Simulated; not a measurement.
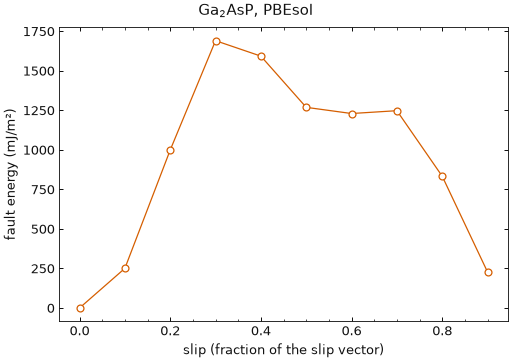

Plotted: fault energy against slip for Ga₂AsP, space group R3m (No. 160).

Starting cell:
```
CELL_PARAMETERS angstrom
0.00000 2.26446 -6.40863
-3.92216 0.00000 0.00000
1.96108 10.19007 0.00000
ATOMIC_POSITIONS crystal
Ga 0.00749 0.33250 0.45745
Ga 0.00749 0.99917 0.79079
Ga 0.00749 0.66583 0.12412
Ga 0.49226 0.16753 0.12750
Ga 0.49226 0.83419 0.46084
Ga 0.49226 0.50086 0.79417
P 0.12467 0.20837 0.20919
P 0.12467 0.87504 0.54252
P 0.12467 0.54170 0.87586
As 0.62558 0.04160 0.87565
As 0.62558 0.70827 0.20899
As 0.62558 0.37494 0.54232
```

Calculation: rigid slide of a crystal across a plane by tilting cell vector c, one fault a cell, unrelaxed, by plane-wave density functional theory with PAW datasets, free energies less that of the undisturbed cell; scalar-relativistic. Level: PBEsol, no spin polarisation.

```tsv
setting	value
wave cutoff	420 eV
k mesh	4×7×3
occupations	Gaussian
smearing width	0.05 eV
k shift	(0, 0, 0) (mesh steps)
start	relaxed
height of the cut	0 (fraction of cell vector c)
slip vector	(1, 0) (multiples of cell vectors a and b)
```

From this curve and the settings, what does the calculation give for the shear traction and gap on the k mesh at the same points?

The shear traction goes from 0.01 GPa at slip 0.0 to −6.75 GPa at 0.9, not monotonically, with a high of 12.94 GPa at 0.2 and a low of −9.30 GPa at 0.8. The gap on the k mesh is closed at 7 of the 10 points and is largest, 0.955 eV, at 0.0.

| slip (fraction of the slip vector) | shear traction (GPa) | gap on the k mesh (eV) |
| --- | --- | --- |
| 0.0 | 0.01 | 0.955 |
| 0.1 | 7.68 | 0.423 |
| 0.2 | 12.94 | 0.000 |
| 0.3 | 4.62 | 0.000 |
| 0.4 | −5.31 | 0.000 |
| 0.5 | −2.93 | 0.000 |
| 0.6 | 1.18 | 0.000 |
| 0.7 | −2.12 | 0.000 |
| 0.8 | −9.30 | 0.000 |
| 0.9 | −6.75 | 0.666 |

Keep in mind: gap closes along the scan on a mesh chosen for the insulator; odd k mesh can miss points on the zone edge.

Cost: 10 of the runs behind this (PBEsol single point; inputs of 12 atoms) needed 21 to 32 s of wall time each (median 22 s), on 2 threads of Intel Xeon 6975P-C (Granite Rapids). Launch command: `dft run input.yaml --threads 2 --pin off --max-ram 5120MiB --backend cpu --events-out ev --progress --plain --runs-dir out`. The hosts were shared, so the times are rough. The program was a development build.
